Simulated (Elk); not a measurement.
**MoSi2: 7 runs along one coordinate**

System: MoSi2 (3 atoms in the cell).
Method: Kohn-Sham DFT of a periodic cell, PBEsol, APW+lo converged, no spin polarisation (Elk 11.2.3 (patched build)).

The 7 runs differ only in the geometry, by an even scaling of the cell at fixed fractional positions. The structure derives from an entry of the Crystallography Open Database.

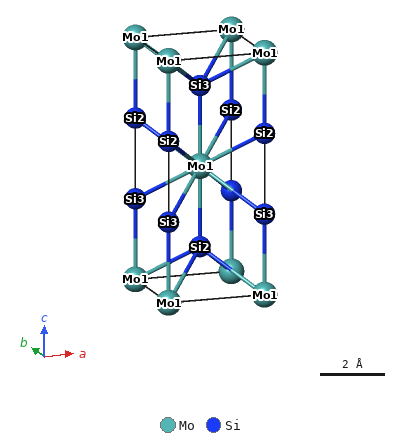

Figure 1. The structure of run 4 (ball-and-stick view of the cell 2 times as large as that of the calculation, set on its symmetry axes, seen slightly off an axis; atoms are numbered from 1 in the order of the input). An atom can appear more than once, as a periodic image.

**Input of run 4**
```
tasks
  0

xctype
  22

rgkmax
  10.0

gmaxvr
  20.0

lmaxapw
  10

lmaxo
  10

nrmtscf
  1.5

nxlo
  2

lorbcnd
  .true.

nempty
  8

epspot
  1e-06

epsengy
  1e-05

maxscl
  120

stype
  3

swidth
  0.001837466

tforce
  .true.

sppath
  './'

avec
  -3.02356179940 3.02356179940 7.42756853284
  3.02356179940 -3.02356179940 7.42756853284
  3.02356179940 3.02356179940 -7.42756853284

atoms
  2
  'Mo.in'
  1
  0.0000000000 0.0000000000 0.0000000000   0.000 0.000 0.000
  'Si.in'
  2
  0.6670000000 0.6670000000 0.0000000000   0.000 0.000 0.000
  0.3330000000 0.3330000000 0.0000000000   0.000 0.000 0.000

ngridk
  12 12 12
```

Command:
```bash
OMP_NUM_THREADS=4 elk
```

Lattice vectors (Å) and fractional positions of run 4:
```
  -1.600000    1.600000    3.930500
   1.600000   -1.600000    3.930500
   1.600000    1.600000   -3.930500
Mo  0.000000  0.000000  0.000000
Si  0.667000  0.667000  0.000000
Si  0.333000  0.333000  0.000000
```

Run 3 differs from it as follows:
```diff
-  -3.02356179940 3.02356179940 7.42756853284
-  3.02356179940 -3.02356179940 7.42756853284
-  3.02356179940 3.02356179940 -7.42756853284
+  -3.00326882688 3.00326882688 7.37771757752
+  3.00326882688 -3.00326882688 7.37771757752
+  3.00326882688 3.00326882688 -7.37771757752
```

**Results, with one run withheld**

```csv
run,volume per atom (Å³),"free energy per atom, from the lowest run given (meV)"
1,12.611,22.42
2,12.879,6.46
3,13.148,?
4,13.416,0.00
5,13.684,7.79
6,13.953,21.91
7,14.221,41.70
```

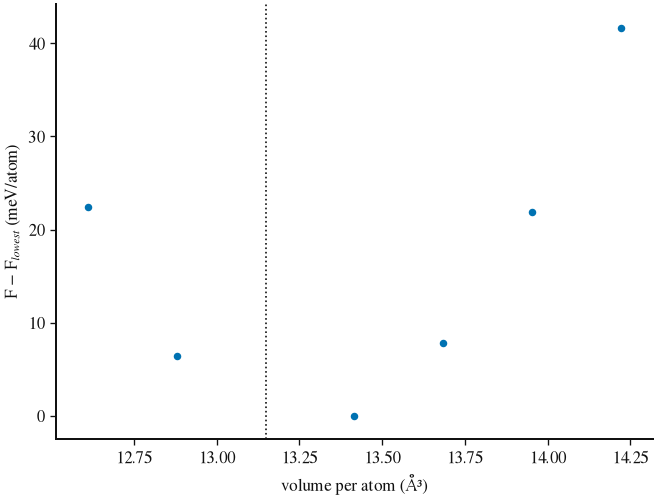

Figure 2. Free energy per atom of the runs given; the dotted line marks run 3.

Fit the runs given and predict run 3.

A cubic polynomial in V^(−2/3) (the Birch–Murnaghan form), fitted to the 6 runs given, misses them by at most 0.02 meV per atom. With x = V^(−2/3) − 0.17690 Å⁻², it reads F = 0.4288 − 2130.9 x + 6.4528e+05 x² + 7.8261e+05 x³ (meV per atom). At run 3 it gives −0.72 meV per atom, and the run itself gives −0.72. The fit has its minimum at 13.255 Å³ per atom, where V d²F/dV² gives 222 GPa. Cell shape and fractional positions are held, so this is the stiffness under even scaling; the relaxed bulk modulus wasn't computed.

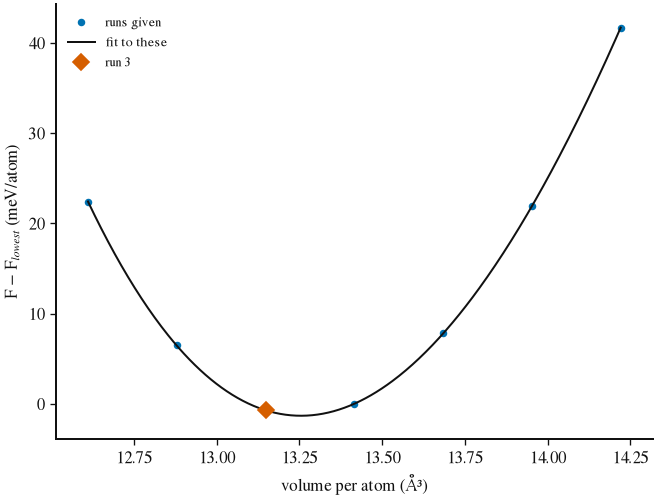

Figure 3. The fit and the withheld run.

**End of the output (run 3)**
```
[...]
  species : 2 (Si)
   atom 1                    :    12.13121371     (  0.2058355450E-02)
   atom 2                    :    12.13121371     (  0.2058355450E-02)
 total in muffin-tins        :    64.82770420
 total calculated charge     :    69.99588925
 total charge                :    70.00000000
 error                       :   0.4110753954E-02

┌──────────────────────────────┐
│ Self-consistent loop stopped │
└──────────────────────────────┘

Warning : core states of species 2 leak from the muffin-tin :   0.2058355450E-02

Wrote STATE.OUT

Warning : forces can be off the total's slope at a low rgkmax or by a GGA

Forces :
 species :    1 (Mo)
  atom :    1
   Hellmann-Feynman          :     0.00000000    0.00000000   -0.00000000
   IBS                       :     0.00000000    0.00000000   -0.00000000
   total force               :     0.00000000    0.00000000   -0.00000000
   total magnitude           :     0.00000000
 species :    2 (Si)
  atom :    1
   Hellmann-Feynman          :     0.00000000   -0.00000000    0.01515390
   IBS                       :    -0.00000000    0.00000000   -0.02086726
   total force               :    -0.00000000    0.00000000   -0.00571336
   total magnitude           :     0.00571336
  atom :    2
   Hellmann-Feynman          :    -0.00000000    0.00000000   -0.01515390
   IBS                       :     0.00000000   -0.00000000    0.02086726
   total force               :     0.00000000   -0.00000000    0.00571336
   total magnitude           :     0.00571336
```

Warnings of the run: core states of species 2 leak from the muffin-tin; forces can be off the total's slope: 2 to 8 per cent in diamond at rgkmax 7 and under, 4e-4 Ha/bohr in iron by PBE: check them with a larger rgkmax.

Cost: 7 timed runs behind this (PBEsol equation of state; inputs of 3 atoms) took 4.4 to 6.1 min of wall time each (median 4.7 min), on 4 threads of Arm Neoverse V1. The hosts were shared with other jobs.
